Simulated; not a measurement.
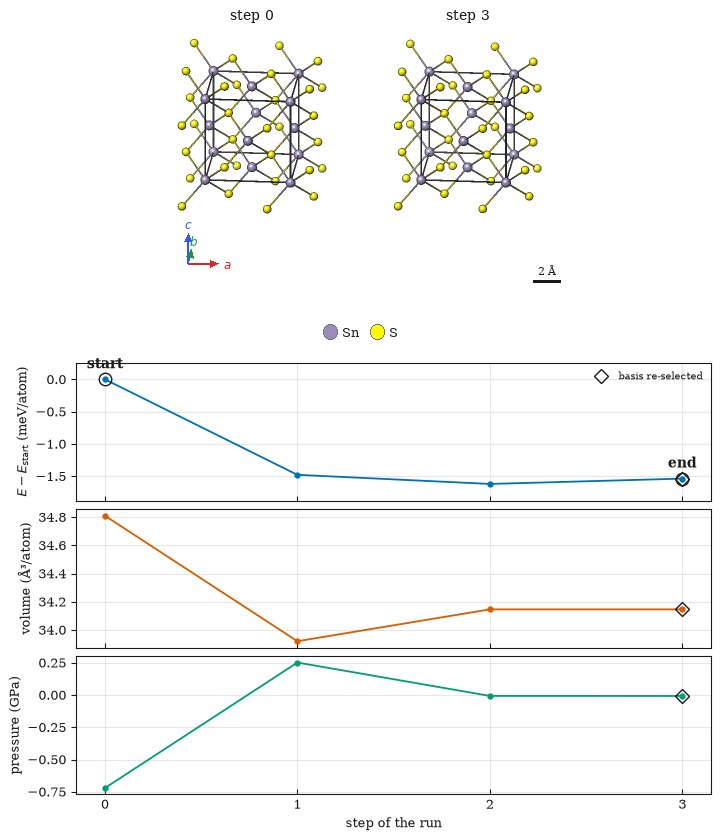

First and last geometry of a relaxation of crystalline SnS (set up in F-43m), with the history of the run. A ball-and-stick model of the conventional cell (4 times the calculation's cell), seen from a free direction. Lengths and directions refer to the drawn axes.

The run lets cell and atoms move.

Method: Kohn-Sham DFT of a periodic cell, PBE0, built-in PAW.

Input
```yaml
crystal:
  lattice:
    - [0.0, 3.265142, 3.265142]
    - [3.265142, 0.0, 3.265142]
    - [3.265142, 3.265142, 0.0]
  atoms:
    - { symbol: Sn, position: [0.0, 0.0, 0.0] }
    - { symbol: S, position: [0.25, 0.25, 0.25] }
hamiltonian:
  xc: pbe0
  pseudopotentials: { kind: paw }
kpoints:
  mp_grid: { grid: [4, 4, 4] }
scf:
  occupations: { method: fermi_dirac, width: 0.05 }
output:
  forces: true
  stress: true
  eigenvalues: true
relax:
  f_tol: 0.01
  max_steps: 40
  cell: { stress_tol: 0.05 }
```

Q: What do the curves and the structures tell?

A: It converged. Over 2 accepted moves (3 points after the start) the energy falls by 1.5 meV per atom. All forces vanish by symmetry, so only the cell relaxes. Pressure: −0.72 GPa at the start and −0.01 GPa at the end. At 1 point the geometry stayed and the basis and grid were re-selected for the new cell (energy shift of 0.1 meV per atom at most each time). No atom moves by more than 0.005 Å relative to the cell. The drawn cell changes as follows: a = b = c 6.530 → 6.488 Å (−0.6 %); the volume changes by −1.9 %. Among the contacts that change: S–Sn 2.828 → 2.810 Å. The space group stays F-43m (No. 216).

The PBE0 cell relaxation behind this (2 atoms in its input) took 42 s of wall time on one NVIDIA H100 GPU, with 2 threads of AMD EPYC 7R13 (Zen 3). The host was shared, so the time is rough. The program was a development build.
